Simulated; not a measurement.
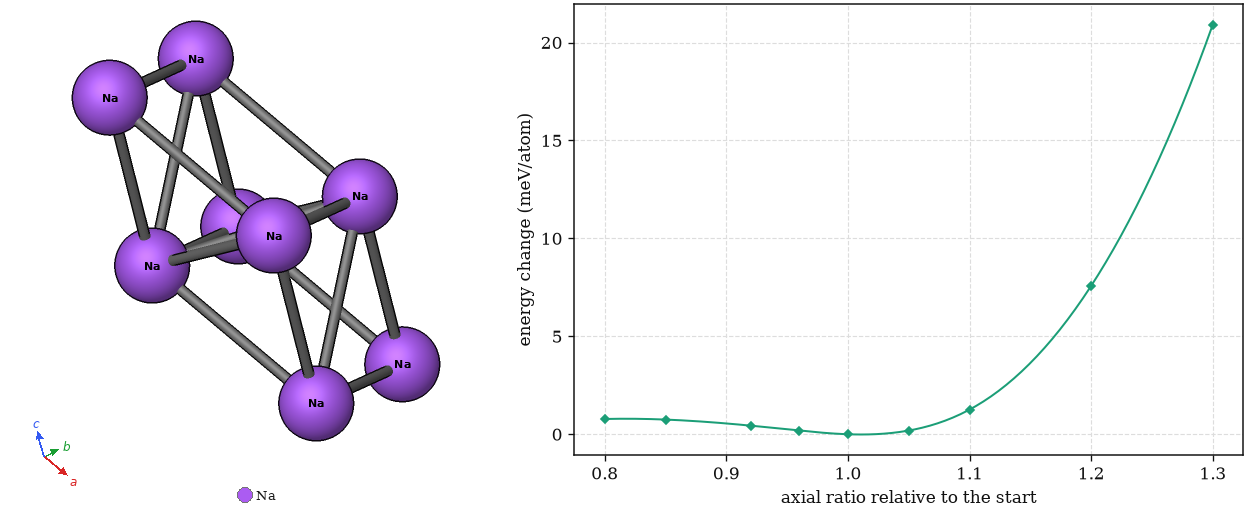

The figure shows the energy change against relative axial ratio for Na, space group I4/mmm (No. 139). The cell is drawn beside the plot.

Starting cell:
```xyz
1
Lattice="-1.8883 1.8883 2.6373 1.8883 -1.8883 2.6373 1.8883 1.8883 -2.6373" Properties=species:S:1:pos:R:3 pbc="T T T"
Na    0.0000    0.0000    0.0000
```

Computed with an electronic-structure code: deformation of a crystal at fixed volume, lengths along the axis scaled against those across it, fractional coordinates fixed, by plane-wave density functional theory with PAW datasets, free energies less that of the undisturbed cell, pressure positive in compression; scalar-relativistic. Level: PBEsol, no spin polarisation.

```
       setting                              value
   wave cutoff                             420 eV
        k mesh                           20×20×20
   occupations                           Gaussian
smearing width                            0.15 eV
       k shift             (0, 0, 0) (mesh steps)
         start                           as given
          path                         tetragonal
axis direction  (0, 0, 1) (Cartesian unit vector)
```

From this curve and the settings, what does the calculation give for the pressure at the same points?

The pressure rises from −0.259 GPa at relative axial ratio 0.80 to −0.190 GPa at 1.30.

| axial ratio relative to the start | pressure (GPa) |
| --- | --- |
| 0.80 | −0.259 |
| 0.85 | −0.255 |
| 0.92 | −0.250 |
| 0.96 | −0.248 |
| 1.00 | −0.247 |
| 1.05 | −0.247 |
| 1.10 | −0.246 |
| 1.20 | −0.231 |
| 1.30 | −0.190 |

Caveats: reference crystal is not relaxed; the atomic fractions, and in a volume scan the shape, are frozen while scaling, which makes layered, chain and framework solids too stiff.

Cost: 9 of the runs behind this (PBEsol single point) needed 15 to 17 s of wall time each (median 15 s), on one thread (processor not recorded). The program was a development build.
